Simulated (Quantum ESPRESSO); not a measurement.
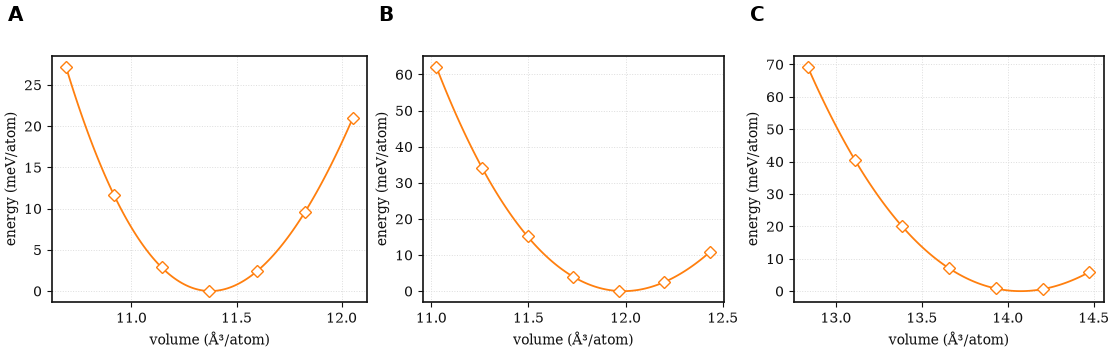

Each panel shows the energy against volume for one of these solids: SiO₂, P6_222 (No. 180); SnO₂, Fm-3m (No. 225); ZrO₂, P2_1/c (No. 14).

Method: plane-wave DFT, no spin polarisation; energies at scaled volumes of the given cell, shape and fractions fixed, counted from the fit's minimum, third-order Birch-Murnaghan fit (Quantum ESPRESSO 7.5). Level: PBE.

**Match the panels to the solids.**

A is SnO₂ (energy from −0.01 meV/atom to 27.15 meV/atom, V0 11.38 Å³/atom, B0 186 GPa); B is ZrO₂ (energy from 0.03 meV/atom to 62.02 meV/atom, V0 11.99 Å³/atom, B0 223 GPa); C is SiO₂ (energy from 0.62 meV/atom to 69.15 meV/atom, V0 14.07 Å³/atom, B0 174 GPa).

For SiO₂, limits of the calculation: the atomic fractions, and in a volume scan the shape, are frozen while scaling, which makes layered, chain and framework solids too stiff.

For ZrO₂, limits of the calculation: the atomic fractions, and in a volume scan the shape, are frozen while scaling, which makes layered, chain and framework solids too stiff.

Wall time of the runs: PBE single point (6 runs, 3 atoms), 26 s each on one thread; PBE equation of state (3 runs, 3 to 12 atoms), 3 to 14 min each on 1 to 2 threads or MPI ranks. They ran on Arm Neoverse V1 or Intel Xeon 6975P-C (Granite Rapids). Each time covers all that its run computed. The hosts were shared with other jobs.
